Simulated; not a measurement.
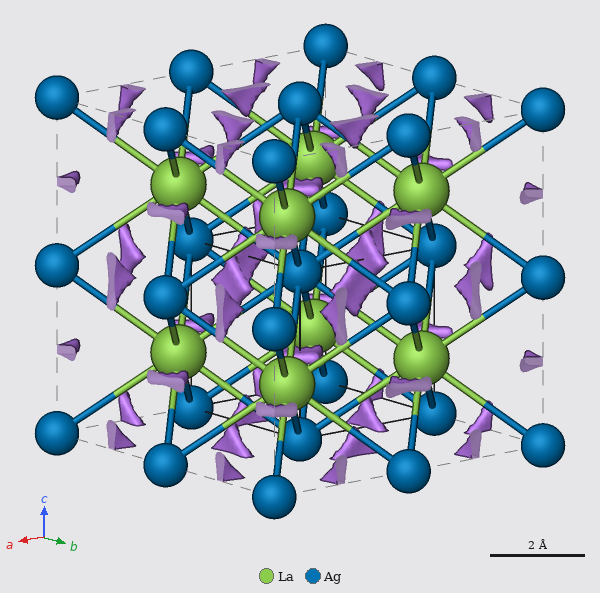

The purple surface encloses the points that the centre of a probe sphere of radius 0.30 Å can occupy in LaAg (Pm-3m), computed on a grid of about 0.15 Å (2×2×2 cells shown, view from a free direction; pale faces close the region where the box cuts it).

The atoms' radii are metallic radii: La 1.87 Å, Ag 1.44 Å.

Origin of the cell: the geometry relaxed with DFT, LDA, all-electron LAPW, scalar-relativistic.

```
La Ag
1.0
     3.70893    0.00000    0.00000
     0.00000    3.70893    0.00000
     0.00000    0.00000    3.70893
La Ag
1 1
Direct
  0.50000 0.50000 0.50000
  0.00000 0.00000 0.00000
```

> Describe the connectivity of the accessible space.

They are isolated pockets that do not connect across cells.

> What share of the cell can the probe's centre reach?

About 1.7 % of the volume (0.88 Å³ of 51.0 Å³).

> Give the largest included and the largest free sphere.

The largest sphere that fits anywhere has a diameter of 0.93 Å; the largest that can travel through the crystal, about 0.4 Å.

> How does the connectivity change as the probe shrinks?

Below a radius of about 0.22 Å the space forms a three-dimensional network. These are grid estimates, good to about 0.05 Å.

Run time: the run behind this (2 atoms in its input) took 44 s of wall time on one thread (processor not recorded). Launch command: `dft run input.yaml --threads 1 --pin off --max-ram 2048MiB --backend cpu --events-out ev --progress --plain --runs-dir out`. The program was a development build.
